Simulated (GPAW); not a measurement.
# PbS (Galena) (Fm-3m) in GPAW: reference runs

How does PbS (Galena) come out in PBE? The cell is run as given.

Everything below comes from runs of GPAW 26.7.0. Logs are shortened: lines on timing, memory, paths and dates and some standing lists are left out, and cuts for length are marked. The log counts tension as positive stress, the text compression.

## (1) The structure

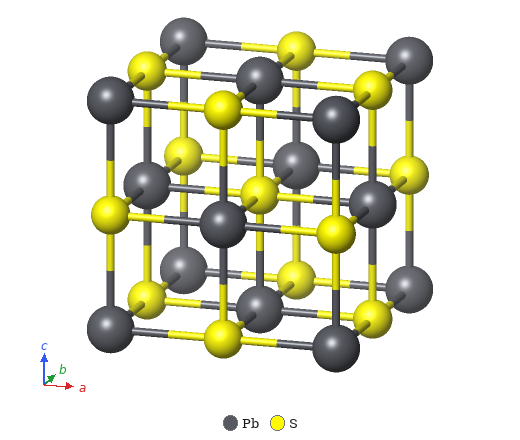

The structure, seen slightly off an axis (lead dark grey, sulfur yellow).

## (2) Single point, PBE

Input file run.py:

```python
from ase import Atoms
from ase.dft.bandgap import bandgap
from ase.io import write
from ase.units import GPa
from gpaw import GPAW, PW

atoms = Atoms(['Pb', 'S'],
              cell=[[0.0, 2.96575, 2.96575],
                    [2.96575, 0.0, 2.96575],
                    [2.96575, 2.96575, 0.0]],
              scaled_positions=[[0.0, 0.0, 0.0],
                                [0.5, 0.5, 0.5]],
              pbc=True)

calc = GPAW(mode=PW(600),
            xc='PBE',
            kpts={'size': (8, 8, 8), 'gamma': True},
            occupations={'name': 'fermi-dirac', 'width': 0.05},
            nbands=19,
            convergence={'density': 1e-05, 'energy': 1e-05},
            maxiter=150,
            txt='gpaw.txt')
atoms.calc = calc
energy = atoms.get_potential_energy()
forces = atoms.get_forces()
stress = atoms.get_stress()
calc.write('gs.gpw')
write('result.traj', atoms)
print(f'Energy: {energy:.6f} eV')
print('Forces (eV/A):')
print(forces.round(4))
print('Stress (GPa):', (stress / GPa).round(3))
print('Fermi level:', round(calc.get_fermi_level(), 4), 'eV')
print(f'Gap: {bandgap(calc)[0]:.4f} eV, direct: {bandgap(calc, direct=True)[0]:.4f} eV')
```

Potentials or basis: GPAW PAW data sets (gpaw-data 1.2.1), pw.

The run is started by

```console
OMP_NUM_THREADS=1 python run.py
```

gpaw.txt:

```text
__  _  _
 | _ |_)|_||  |
 |__||  | ||/\| - 26.7.0

Input parameters:
  mode=PW(ecut=600.0),
  convergence={'density': 1e-05, 'energy': 1e-05},
  kpts=MonkhorstPack(size=(8, 8, 8), gamma=True),
  maxiter=150,
  nbands=19,
  occupations=Occupations(name='fermi-dirac', width=0.05),
  xc=XC(name='PBE')

Diagonalizing LCAO Hamiltonian
Converting LCAO to pw mode

                S

       Pb

Atoms  # Å, Bohr magnetons
|   | symbol |        x |        y |        z |    initial magnetic moments |
|---|--------|----------|----------|----------|-----------------------------|
| 0 |     Pb | 0.000000 | 0.000000 | 0.000000 | ( 0.0000,  0.0000,  0.0000) |
| 1 |      S | 2.965750 | 2.965750 | 2.965750 | ( 0.0000,  0.0000,  0.0000) |

Unit cell  # Å
| periodic |        x |        y |        z |  lengths |    angles |
|----------|----------|----------|----------|----------|-----------|
|      yes | 0.000000 | 2.965750 | 2.965750 | 4.194204 | 60.000000 |
|      yes | 2.965750 | 0.000000 | 2.965750 | 4.194204 | 60.000000 |
|      yes | 2.965750 | 2.965750 | 0.000000 | 4.194204 | 60.000000 |

Number of symmetries: 48
Symmetry operations  # r_c * U_cc + t_c -> r_c
|    | kind |            matrix            |
|----|------|------------------------------|
|  0 |  σ   |  1, 0, 0,  1, 0,-1,  1,-1, 0 |
|  1 |  C2  |  1, 0, 0,  1,-1, 0,  1, 0,-1 |
|  2 |  E   |  1, 0, 0,  0, 1, 0,  0, 0, 1 |
|  3 |  σ   |  1, 0, 0,  0, 0, 1,  0, 1, 0 |
|  4 |  C4  |  1, 0,-1,  1, 0, 0,  1,-1, 0 |
|  5 |  S6  |  1, 0,-1,  1,-1, 0,  1, 0, 0 |
|  6 |  σ   |  1, 0,-1,  0, 1,-1,  0, 0,-1 |
|  7 |  C3  |  1, 0,-1,  0, 0,-1,  0, 1,-1 |
|  8 |  S6  |  1,-1, 0,  1, 0, 0,  1, 0,-1 |
|  9 |  C4  |  1,-1, 0,  1, 0,-1,  1, 0, 0 |
| 10 |  C3  |  1,-1, 0,  0,-1, 1,  0,-1, 0 |
| 11 |  σ   |  1,-1, 0,  0,-1, 0,  0,-1, 1 |
| 12 |  σ   |  0, 1, 0,  1, 0, 0,  0, 0, 1 |
| 13 |  C4  |  0, 1, 0,  0, 1,-1, -1, 1, 0 |
| 14 |  C3  |  0, 1, 0,  0, 0, 1,  1, 0, 0 |
| 15 |  S6  |  0, 1, 0, -1, 1, 0,  0, 1,-1 |
| 16 |  C2  |  0, 1,-1,  1, 0,-1,  0, 0,-1 |
| 17 |  σ   |  0, 1,-1,  0, 1, 0, -1, 1, 0 |
| 18 |  S4  |  0, 1,-1,  0, 0,-1,  1, 0,-1 |
| 19 |  C4  |  0, 1,-1, -1, 1, 0,  0, 1, 0 |
| 20 |  C3  |  0, 0, 1,  1, 0, 0,  0, 1, 0 |
| 21 |  σ   |  0, 0, 1,  0, 1, 0,  1, 0, 0 |
| 22 |  S6  |  0, 0, 1,  0,-1, 1, -1, 0, 1 |
| 23 |  C4  |  0, 0, 1, -1, 0, 1,  0,-1, 1 |
| 24 |  S4  |  0, 0,-1,  1, 0,-1,  0, 1,-1 |
| 25 |  C3  |  0, 0,-1,  0, 1,-1,  1, 0,-1 |
| 26 |  C2  |  0, 0,-1,  0,-1, 0, -1, 0, 0 |
| 27 |  S6  |  0, 0,-1, -1, 0, 0,  0,-1, 0 |
| 28 |  S4  |  0,-1, 1,  1,-1, 0,  0,-1, 0 |
| 29 |  C4  |  0,-1, 1,  0, 0, 1, -1, 0, 1 |
| 30 |  C2  |  0,-1, 1,  0,-1, 0,  1,-1, 0 |
| 31 |  σ   |  0,-1, 1, -1, 0, 1,  0, 0, 1 |
| 32 |  C3  |  0,-1, 0,  1,-1, 0,  0,-1, 1 |
| 33 |  S6  |  0,-1, 0,  0, 0,-1, -1, 0, 0 |
| 34 |  S4  |  0,-1, 0,  0,-1, 1,  1,-1, 0 |
| 35 |  C2  |  0,-1, 0, -1, 0, 0,  0, 0,-1 |
| 36 |  C2  | -1, 1, 0,  0, 1, 0,  0, 1,-1 |
| 37 |  S6  | -1, 1, 0,  0, 1,-1,  0, 1, 0 |
| 38 |  S4  | -1, 1, 0, -1, 0, 1, -1, 0, 0 |
| 39 |  C3  | -1, 1, 0, -1, 0, 0, -1, 0, 1 |
| 40 |  S6  | -1, 0, 1,  0, 0, 1,  0,-1, 1 |
| 41 |  C2  | -1, 0, 1,  0,-1, 1,  0, 0, 1 |
| 42 |  C3  | -1, 0, 1, -1, 1, 0, -1, 0, 0 |
| 43 |  S4  | -1, 0, 1, -1, 0, 0, -1, 1, 0 |
| 44 |  C2  | -1, 0, 0,  0, 0,-1,  0,-1, 0 |
| 45 |  i   | -1, 0, 0,  0,-1, 0,  0, 0,-1 |
| 46 |  σ   | -1, 0, 0, -1, 1, 0, -1, 0, 1 |
| 47 |  C2  | -1, 0, 0, -1, 0, 1, -1, 1, 0 |

BZ-sampling:
  Number of BZ points: 512
  Number of IBZ points: 29

  Monkhorst-Pack size: [8, 8, 8]
  Monkhorst-Pack shift: [0.0625, 0.0625, 0.0625]

K-points  # in reciprocal-cell coordinates
|     |                                coordinates |     weight |
|-----|--------------------------------------------|------------|
|   0 | (  0.00000000,   0.00000000,   0.00000000) | 0.00195312 |
|   1 | (  0.12500000,   0.12500000,   0.00000000) | 0.01171875 |
|   2 | (  0.12500000,   0.12500000,   0.12500000) | 0.01562500 |
|   3 | (  0.25000000,   0.12500000,   0.12500000) | 0.02343750 |
|   4 | (  0.25000000,   0.25000000,   0.00000000) | 0.01171875 |
|   5 | (  0.25000000,   0.25000000,   0.12500000) | 0.04687500 |
|   6 | (  0.25000000,   0.25000000,   0.25000000) | 0.01562500 |
|   7 | (  0.37500000,   0.25000000,  -0.37500000) | 0.04687500 |
|   8 | (  0.37500000,   0.25000000,   0.12500000) | 0.04687500 |
|   9 | (  0.37500000,   0.25000000,   0.25000000) | 0.04687500 |
| ... |                                            |            |
|  28 | (  0.50000000,   0.50000000,   0.50000000) | 0.00781250 |

Plane wave coefficients: 1807
Cutoff: 600.0 eV

Spin-components: 1 (collinear spins)
Bands:           19
Projectors:      11
Spin-degeneracy: 2
Datatype:        complex128

Density:
  Valence electrons: 20.0
  Components: 1
  Grid points: [24 24 24]
  Charge: 0.0  # |e|

Potential:
  Grid points: [24 24 24]

species:
  Pb:
    name:    Lead
    Z:       82.0
    valence: 14
    core:    68
    charge:  0.0  # [|e|]
    compensation charges:
      type: gauss
      rc: 0.38  # [Å]
      lmax: 2
    cutoffs:
      filter: 2.36  # [Å]
      core: 2.43  # [Å]
    projectors
    | kind |    occ | energy [eV] | rcut [Å] |
    |------|--------|-------------|----------|
    |   6s |  2.000 |     -11.969 |    1.259 |
    |   6p |  2.000 |      -3.506 |    1.275 |
    |   5d | 10.000 |     -21.211 |    1.217 |
    |    s |        |      15.243 |    1.259 |
    |    p |        |      23.705 |    1.275 |
    |    d |        |       6.001 |    1.217 |

    Using partial waves for Pb as LCAO basis

  S:
    name:    Sulfur
    Z:       16.0
    valence: 6
    core:    10
    charge:  0.0  # [|e|]
    compensation charges:
      type: gauss
      rc: 0.24  # [Å]
      lmax: 2
    cutoffs:
      filter: 1.77  # [Å]
      core: 1.66  # [Å]
    projectors
    | kind |    occ | energy [eV] | rcut [Å] |
    |------|--------|-------------|----------|
    |   3s |  2.000 |     -17.254 |    0.974 |
    |   3p |  4.000 |      -7.008 |    0.979 |
    |    s |        |       9.957 |    0.974 |
    |    p |        |      20.203 |    0.979 |
    |    d |        |       0.000 |    0.900 |

    Using partial waves for S as LCAO basis

Reference energy: -578132.083262  # eV

eigensolver:
  PPCG
  Converge bands: occupied
  niter=2

density mixing:
  MSR1-Mixer
  Pratt-step length: 0.05
  Maximum mixing coefficient: 0.75
  Old densities: 10
  SVD Regularization: 0.005
  Good broyden scale: 1.0
  Trust region scale: 1.0
  Backstep threshold: 4.0
  History deletion threshold: 6.0
  Fourier metric: weight=20.0, sigma=0.015

occupation numbers:
  Fermi-Dirac:
    width: 0.0500  # eV

poisson solver:
  ecut: 4800.0  # eV

xc functional:
  name: PBE with 2 nearest neighbor stencil

convergence criteria:
- Maximum integral of absolute [dens]ity change: 1e-05 electrons / valence electron
- Maximum [total energy] change in last 3 cyles: 1e-05 eV / valence electron
- Maximum integral of absolute [eigenst]ate change: 4e-08 eV^2 / valence electron
maximum number of iterations: 150

SCF iterations
|iter     | |      energy | eigst |  dens |
|---------|-|-------------|-------|-------|
|iter:   1| |   -9.404908 | -0.15 |       |
|iter:   2| |   -9.296448 | -1.96 | -1.16 |
|iter:   3| |   -8.969022 | -1.65 | -1.21 |
|iter:   4| |   -8.971156 | -3.75 | -1.81 |
|iter:   5| |   -8.972242 | -4.21 | -2.16 |
|iter:   6| |   -8.972281 | -5.53 | -3.15 |
|iter:   7| |   -8.972287c| -6.56 | -3.63 |
|iter:   8| |   -8.972287c| -7.59c| -4.45 |
|iter:   9| |   -8.972287c| -7.61c| -5.18c|

Converged in 9 steps
Energy contributions relative to reference atoms: (reference = -578132.083262)

Energy contributions:
  Kinetic:          18.607475
  Coulomb:         -18.978374
  Zero:              0.045966
  External:          0.000000
  Xc:               -8.647214
  Entropy:          -0.000281
  Spinorbit:         0.000000
  ----------------------------
  Free energy:      -8.972428
  Extrapolated:     -8.972287

dipole moment: (-25.074775, -25.074775, -25.074775)  # |e|*Ang

Fermi level: 6.426
Eigenvalues  # (at kpt = [0.000, 0.000, 0.000])
| band index |      eig [eV] | occ [0-2] |
|------------|---------------|-----------|
|          0 |       -10.580 |     2.000 |
|        ... |               |           |
|          2 |       -10.580 |     2.000 |
|          3 |       -10.571 |     2.000 |
|          4 |       -10.571 |     2.000 |
|          5 |        -7.359 |     2.000 |
|          6 |         0.258 |     2.000 |
|          7 |         4.051 |     2.000 |
|          8 |         4.051 |     2.000 |
|          9 |         4.051 |     2.000 |
|         10 |        11.415 |     0.000 |
|         11 |        11.415 |     0.000 |
|         12 |        11.415 |     0.000 |
|         13 |        12.934 |     0.000 |
|         14 |        12.934 |     0.000 |
|         15 |        12.934 |     0.000 |
|         16 |        14.927 |     0.000 |
|         17 |        15.283 |     0.000 |
|         18 |        15.293 |     0.000 |

Gap: 0.308 eV
Transition (v -> c):
  (s=0, k=28, n=9, [0.50, 0.50, 0.50]) -> (s=0, k=28, n=10, [0.50, 0.50, 0.50])
No difference between direct/indirect transitions

Forces  # eV/Ang
|        x |       y |       z |
|----------|---------|---------|
| -0.00000 | 0.00000 | 0.00000 |  # Pb   0
|  0.00000 | 0.00000 | 0.00000 |  # S    1

Stress tensor  # eV/Ang^3
|         x |         y |         z |
|-----------|-----------|-----------|
| -0.012404 |  0.000000 |  0.000000 |
|  0.000000 | -0.012404 |  0.000000 |
|  0.000000 |  0.000000 | -0.012404 |

# Writing to gs.gpw (mode='')
```

Wall time 33 s (1 thread of AMD EPYC, shared host); peak memory 0.16 GiB.

Results:

| Item | Value |
| --- | --- |
| Free energy | -8.9724 eV |
| Pressure | 2.0 GPa |
| Band gap on the k mesh | 0.31 eV, direct |

Caveat: spin-orbit coupling is left out, which moves the levels of the heavy elements. A k mesh can miss the band edges.
